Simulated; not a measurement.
Input file:

```
crystal:
  lattice:
    - [0.0, 4.9807578955, 4.9807578955]
    - [4.9807578955, 0.0, 4.9807578955]
    - [4.9807578955, 4.9807578955, 0.0]
  atoms:
    - { symbol: Rb, position: [0.25, 0.25, 0.25] }
    - { symbol: Rb, position: [0.75, 0.75, 0.75] }
    - { symbol: W, position: [0.0, 0.0, 0.0] }
    - { symbol: Cl, position: [0.2382479619, 0.7617520381, 0.7617520381] }
    - { symbol: Cl, position: [0.7617520381, 0.2382479619, 0.7617520381] }
    - { symbol: Cl, position: [0.7617520381, 0.2382479619, 0.2382479619] }
    - { symbol: Cl, position: [0.2382479619, 0.7617520381, 0.2382479619] }
    - { symbol: Cl, position: [0.7617520381, 0.7617520381, 0.2382479619] }
    - { symbol: Cl, position: [0.2382479619, 0.2382479619, 0.7617520381] }
kpoints:
  mp_grid: { grid: [4, 4, 4] }
  band_path:
    path:
      - [0.0, 0.0, 0.0]
      - [0.5, 0.0, 0.5]
      - [0.625, 0.25, 0.625]
      - [0.375, 0.375, 0.75]
      - [0.5, 0.5, 0.5]
      - [0.5, 0.25, 0.75]
    npoints: 1
hamiltonian:
  xc: pbe
scf:
  occupations: { method: fermi_dirac, width: 0.02 }
  n_extra_bands: 12
magnetization:
  noncollinear: true
  spin_orbit: true
output:
  forces: true
  stress: true
  eigenvalues: true
  write_density: true
  write_potential: true
  elf: true
  volumetric_format: npy
```

Below, planes, directions and counts refer to the conventional cell (a = 9.96 Å, b = 9.96 Å, c = 9.96 Å, α = 90.00°, β = 90.00°, γ = 90.00°).

Space group Fm-3m; started from the measured structure prototype, which need not be the ambient phase.

Method: DFT, PBE with spin-orbit coupling, plane waves, PAW.

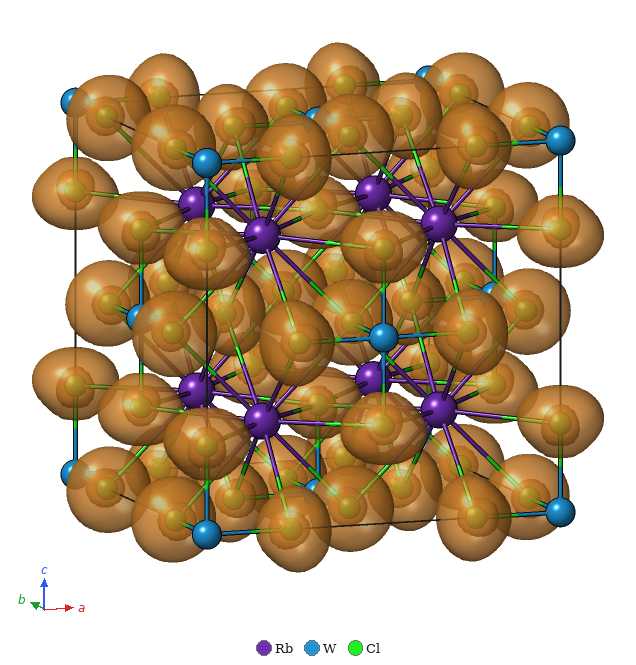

Rb₂WCl₆. Isosurface of the electron localisation function at 0.8 (orange), seen slightly off an axis. Core shells and regions of very low density are left out. Sticks mark near contacts.

In a PAW calculation such maps are meaningful between the atoms, not at the nuclei.

**What do the ELF domains correspond to?**

At this value the surface marks out 24 regions wrapped around Cl (the valence shell of each), counted in one cell of 36 atoms. Regions shared between cells count once. Profiles from the grid: W–Cl (2.37 Å): the ELF peaks at about 0.85 in the valence shell of Cl, 0.8 Å from its nucleus, and is about 0.35 at the midpoint. Rb–Cl (3.52 Å): the ELF is about 0 at the midpoint; an ionic contact with no shared pair.

Time and hardware: the run behind this (9 atoms in its input) needed 4.8 s (wall time) on one NVIDIA H100 GPU, with 2 threads of AMD EPYC 7R13 (Zen 3). The host was shared with other jobs. The program was a development build.
